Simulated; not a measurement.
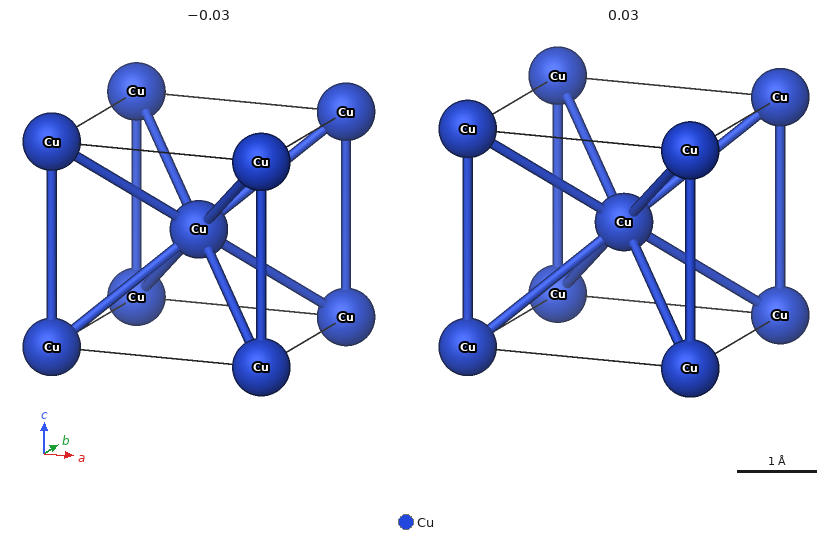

Crystalline Cu (set up in I4/mmm), under equal strain along all axes (cell held, atoms fixed by symmetry), with energies (extrapolated to zero smearing) counted from the relaxed crystal, which is the row at zero. The picture shows the first and the last member. A ball-and-stick model of the cell of the calculation, seen slightly off an axis.

Computed with an electronic-structure code: DFT PBE, scalar-relativistic, plane waves, PAW. Set-up: plane-wave cutoff 420 eV; k-point mesh 14 × 14 × 16; occupations gaussian; smearing width 0.1 eV; no spin polarisation.

```csv
strain,energy (meV/atom),a (Å),c (Å)
−0.03,47.00,2.863,2.676
−0.02,19.91,2.892,2.704
−0.01,4.69,2.922,2.732
0.0,0.00,2.951,2.759
0.01,?,?,?
0.02,17.47,3.010,2.814
0.03,37.57,3.040,2.842
```

Question: Fill in the missing row.

Answer: A parabola through three neighbouring rows (0.0, 0.02, 0.03) gives, with Lagrange weights, (0.3333)(0.00) + (1.0000)(17.47) + (−0.3333)(37.57) = 4.95 meV/atom. The calculation gives 4.62 meV/atom (a = 2.981 Å, c = 2.787 Å). The estimate is 0.33 meV/atom too high. From the first member to the last: Cu–Cu 2.676 → 2.842 Å, Cu–Cu 2.426 → 2.577 Å.

The whole series:

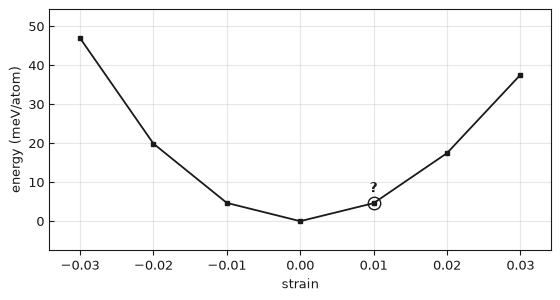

Timing: 7 of the runs behind this (PBE single point; inputs of 2 atoms) took 6 to 10 s of wall time each (median 8.2 s), on one thread (processor not recorded). The program was a development build.
